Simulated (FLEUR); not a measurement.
# ScAs: 7 runs along one coordinate

System: ScAs (Fm-3m, 2 atoms in the cell).
Method: Kohn-Sham DFT of a periodic cell, PBE, all-electron, no spin polarisation (FLEUR MaX-R8.1 (later development tree)).

The 7 runs differ only in the geometry, by an even scaling of the cell at fixed fractional positions. The structure derives from an entry of the Crystallography Open Database.

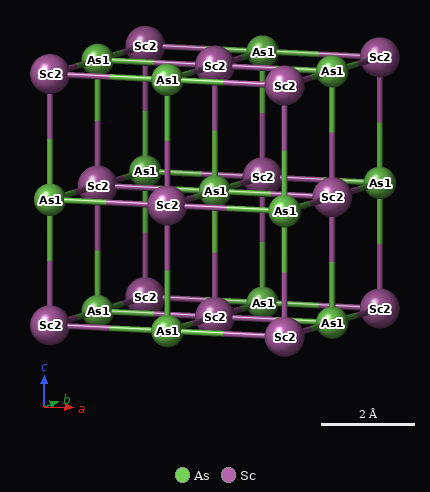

Figure 1. The structure of run 4 (ball-and-stick view of the cell 4 times as large as that of the calculation, set on its symmetry axes, seen slightly off an axis; atoms are numbered from 1 in the order of the input).

**Input of run 4**
```
<?xml version="1.0" encoding="UTF-8" standalone="no"?>
<fleurInput fleurInputVersion="0.39">
   <comment>
      ScAs                                                                                                
   </comment>
   <calculationSetup>
      <cutoffs Kmax="3.8" Gmax="11.8" GmaxXC="11.8" numbands="0"/>
      <scfLoop itmax="60" minDistance="0.00001" maxIterBroyd="15" imix="Anderson" alpha="0.05" precondParam="0.0" spinf="2.0" sdNocoIR="T"/>
      <coreElectrons ctail="T" frcor="F" kcrel="0" coretail_lmax="0"/>
      <xcFunctional name="pbe" relativisticCorrections="F"/>
      <magnetism jspins="1"/>
      <soc l_soc="F" theta="0.0" phi="0.0" spav="F"/>
      <expertModes spex="0" secvar="F"/>
      <geometryOptimization l_f="T" forcealpha="1.0" forcemix="BFGS" epsdisp="0.0005" epsforce="0.0002"/>
      <ldaU l_linMix="F" mixParam="0.05" spinf="1.0"/>
   </calculationSetup>
   <cell>
      <bzIntegration valenceElectrons="32.0" mode="hist" fermiSmearingEnergy="0.00183747">
         <kPointListSelection listName="default-1"/>
         <!-- k-points included here -->
         <xi:include xmlns:xi="http://www.w3.org/2001/XInclude" href="kpts.xml"> </xi:include>
      </bzIntegration>
      <!-- symmetry operations included here -->
      <xi:include xmlns:xi="http://www.w3.org/2001/XInclude" href="sym.xml"> </xi:include>
      <bulkLattice scale="1.0">
         <bravaisMatrix>
            <row-1>    0.0000000000000000     5.1627317724072004     5.1627317724072004</row-1>
            <row-2>    5.1627317724072004     0.0000000000000000     5.1627317724072004</row-2>
            <row-3>    5.1627317724072004     5.1627317724072004     0.0000000000000000</row-3>
         </bravaisMatrix>
      </bulkLattice>
   </cell>
   <atomSpecies>
      <species name="Arsenic (As)" element="As" atomicNumber="33">
         <mtSphere radius="2.32" gridPoints="791" logIncrement="0.016"/>
         <atomicCutoffs lmax="10" lnonsphr="8"/>
         <electronConfig flipSpins="F">
            <coreConfig>(1s1/2) (2s1/2) (2p1/2) (2p3/2) (3s1/2)</coreConfig>
            <valenceConfig>(3p1/2) (3p3/2) (4s1/2) (3d3/2) (3d5/2) (4p1/2) (4p3/2)</valenceConfig>
            <stateOccupation state="(4p1/2)" spinUp="0.500000" spinDown="0.500000"/>
            <stateOccupation state="(4p3/2)" spinUp="1.000000" spinDown="1.000000"/>
         </electronConfig>
         <energyParameters s="4" p="4" d="3" f="4"/>
         <lo type="SCLO" l="1" n="3" eDeriv="0"/>
         <lo type="SCLO" l="1" n="3" eDeriv="1"/>
         <lo type="HELO" l="2" n="4" eDeriv="0"/>
         <lo type="HELO" l="2" n="4" eDeriv="1"/>
         <lo type="SCLO" l="0" n="4" eDeriv="2"/>
         <lo type="SCLO" l="3" n="4" eDeriv="2"/>
      </species>
      <species name="Scandium (Sc)" element="Sc" atomicNumber="21">
         <mtSphere radius="2.32" gridPoints="791" logIncrement="0.015"/>
         <atomicCutoffs lmax="10" lnonsphr="8"/>
         <electronConfig flipSpins="F">
            <coreConfig>(1s1/2) (2s1/2) (2p1/2) (2p3/2)</coreConfig>
            <valenceConfig>(3s1/2) (3p1/2) (3p3/2) (4s1/2) (3d3/2) (3d5/2)</valenceConfig>
            <stateOccupation state="(3d3/2)" spinUp="0.200000" spinDown="0.200000"/>
            <stateOccupation state="(3d5/2)" spinUp="0.300000" spinDown="0.300000"/>
         </electronConfig>
         <energyParameters s="4" p="4" d="3" f="4"/>
         <lo type="SCLO" l="0" n="3" eDeriv="0"/>
         <lo type="SCLO" l="1" n="3" eDeriv="0"/>
         <lo type="SCLO" l="1" n="3" eDeriv="1"/>
         <lo type="SCLO" l="2" n="3" eDeriv="2"/>
         <lo type="SCLO" l="3" n="4" eDeriv="2"/>
      </species>
   </atomSpecies>
   <atomGroups>
      <atomGroup species="Arsenic (As)">
         <relPos label="                   1">1.000/2.000 1.000/2.000 1.000/2.000</relPos>
         <force calculate="T" relaxXYZ="TTT"/>
      </atomGroup>
      <atomGroup species="Scandium (Sc)">
         <relPos label="                   2">.0000000000 .0000000000 .0000000000</relPos>
         <force calculate="T" relaxXYZ="TTT"/>
      </atomGroup>
   </atomGroups>
   <output dos="F" band="F" slice="F">
      <checks vchk="F" cdinf="F"/>
      <bandDOS minEnergy="-.5*Htr" maxEnergy="0.5*Htr" sigma="0.015" storeEVData="T"/>
      <vacuumDOS vacdos="F" integ="F" star="F" nstars="0" locx1="0.0" locy1="0.0" locx2="0.0" locy2="0.0" nstm="0" tworkf="0.0"/>
      <unfoldingBand unfoldBand="F" supercellX="1" supercellY="1" supercellZ="1"/>
      <plotting iplot="0" polar="F">
         <plot TwoD="T" vec1="  1.0  0.0  0.0" vec2="  0.0  1.0  0.0" vec3="  0.0  0.0  1.0" zero="  0.0  0.0  0.0" file="plot"/>
      </plotting>
      <chargeDensitySlicing numkpt="0" minEigenval="0.0" maxEigenval="0.0" nnne="0" pallst="F"/>
      <specialOutput eonly="F"/>
      <moessbauerParams electricFieldGradient="T" isomerShift="T" coreHyperfine="T" valenceHyperfine="T"/>
      <magneticCircularDichroism mcd="F" energyLo="-10.0" energyUp="0.0"/>
   </output>
  <!-- We include the file relax.xml here to enable relaxations (see documentation) -->
  <xi:include xmlns:xi="http://www.w3.org/2001/XInclude" href="relax.xml"> <xi:fallback/> </xi:include>
</fleurInput>
```

Command:
```bash
inpgen -f crystal.txt -profile fastHighL; fleur_MPI
```

Lattice vectors (Å) and fractional positions of run 4:
```
   0.000000    2.732000    2.732000
   2.732000    0.000000    2.732000
   2.732000    2.732000    0.000000
As  0.500000  0.500000  0.500000
Sc  0.000000  0.000000  0.000000
```

Run 6 has the same physical settings and fractional positions; its lattice vectors (Å) are:
```
   0.000000    2.767951    2.767951
   2.767951    0.000000    2.767951
   2.767951    2.767951    0.000000
```

**Results, with one run withheld**

```csv
run,volume per atom (Å³),"free energy per atom, from the lowest run given (meV)"
1,19.168,30.16
2,19.576,14.74
3,19.983,4.98
4,20.391,0.26
5,20.799,0.00
6,21.207,?
7,21.615,11.70
```

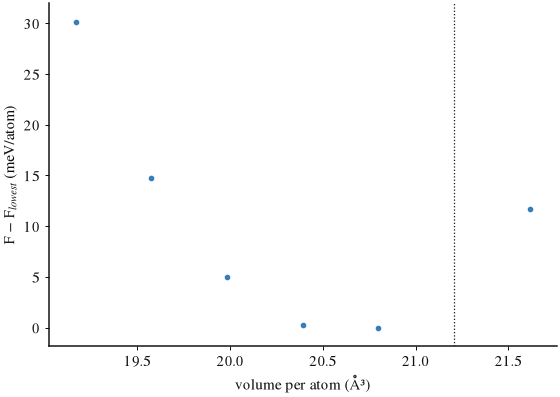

Figure 2. Free energy per atom of the runs given; the dotted line marks run 6.

What should run 6 give?

A cubic polynomial in V^(−2/3) (the Birch–Murnaghan form), fitted to the 6 runs given, misses them by at most 0.04 meV per atom. With x = V^(−2/3) − 0.13469 Å⁻², it reads F = 1.525 + 2339.2 x + 7.0298e+05 x² + 37942 x³ (meV per atom). At run 6 it gives 3.99 meV per atom, and the run itself gives 4.06. The fit has its minimum at 20.611 Å³ per atom, where V d²F/dV² gives 85.9 GPa: the bulk modulus at this level, since symmetry fixes the shape and the positions.

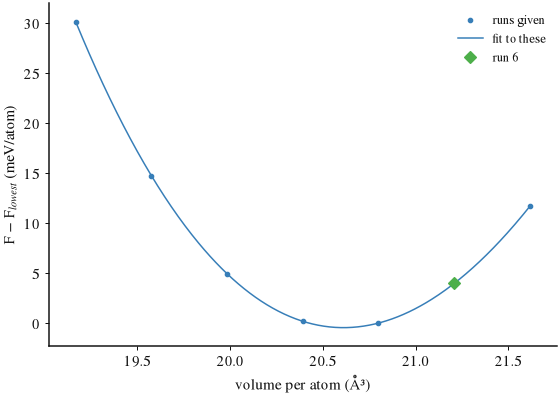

Figure 3. The fit and the withheld run.

**Output (run 6)**
```
Welcome to FLEUR        (www.flapw.de)
      MaX-Release 8.1          (www.max-centre.eu)

 ========== k-point set info ==========
 Selected k-point list: default-1
 k-point list type: mesh
 8 x 8 x 8
 Number of k points: 29

 ------------Calculation Setup---------------------------
 Number of MPI-tasks      :            1
 Number of PE/node        :            1
 Number of OMP-threads    :            1
 Most efficient MPI parallelization for:
           1          29
 Additional eigenvalue parallelization possible
 Number of basis functions:          367
 Approximate size of matrices (H+S) per k-point:         0.002 GB
 --------------------------------------------------------

 Iteration:     1   Distance:       6.60949701 me/bohr^3

 Iteration:     2   Distance:       5.89857972 me/bohr^3

 Iteration:     3   Distance:       3.36931922 me/bohr^3

 Iteration:     4   Distance:       2.92760232 me/bohr^3

 Iteration:     5   Distance:       1.48161214 me/bohr^3

 Iteration:     6   Distance:       0.75532730 me/bohr^3

 Iteration:     7   Distance:       0.29500102 me/bohr^3

 Iteration:     8   Distance:       0.08577251 me/bohr^3

 Iteration:     9   Distance:       0.07903444 me/bohr^3

 Iteration:    10   Distance:       0.00482396 me/bohr^3

 Iteration:    11   Distance:       0.00469326 me/bohr^3

 Iteration:    12   Distance:       0.00036078 me/bohr^3

 Iteration:    13   Distance:       0.00024965 me/bohr^3

 Iteration:    14   Distance:       0.00001282 me/bohr^3

 Iteration:    15   Distance:       0.00000560 me/bohr^3

 ********************************************************************
 Run finished successfully
 Stop message:
   all done
 ********************************************************************
```

Wall time of the runs with 2 atoms in the input: PBE equation of state (6 runs), 23 to 30 s each; PBE single point, 45 s. They ran on one thread of Arm Neoverse V1. The times give a sense of scale, and aren't a controlled comparison. The hosts were shared with other jobs.
